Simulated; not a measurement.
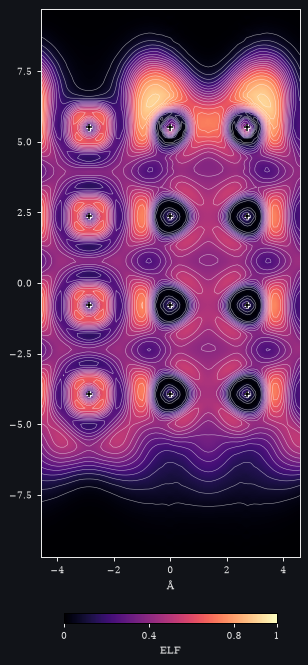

The ELF on a plane through atoms (crosses mark nuclei in the plane).

Method: DFT PBE, scalar-relativistic, plane waves, PAW.

Candidates:
A. SrTiO3 (slab), a = 3.87 Å, b = 3.87 Å, c = 30.60 Å, α = 90.00°, β = 90.00°, γ = 90.00°. Not relaxed (largest force component 0.7 eV/Å); computed without spin polarisation.
B. Al2Ru (slab), a = 3.15 Å, b = 8.47 Å, c = 26.02 Å, α = 90.00°, β = 90.00°, γ = 90.00°. Not relaxed (largest force component 1.5 eV/Å); computed without spin polarisation.
C. Si, a = 5.47 Å, b = 5.47 Å, c = 5.47 Å, α = 90.00°, β = 90.00°, γ = 90.00°. Space group Fd-3m.

### Which candidate gave the map?

Candidate B: Al2Ru on the (100) plane of the calculation cell, a cut from vacuum to vacuum, which holds Al and Ru. Al–Al (2.70 Å): the ELF is about 0.45 at the midpoint. Al–Ru (2.89 Å): the ELF is about 0.50 at the midpoint.

Cost: 3 timed runs behind this (PBE single point; inputs of 2 to 24 atoms) needed 8.2 s to 2.8 min of wall time each, on 2 to 4 threads of Intel Xeon at 2.5 GHz (Skylake/Cascade Lake) or Intel Xeon at 2.7 GHz. The hosts were shared, so the times are rough. The program was a development build.
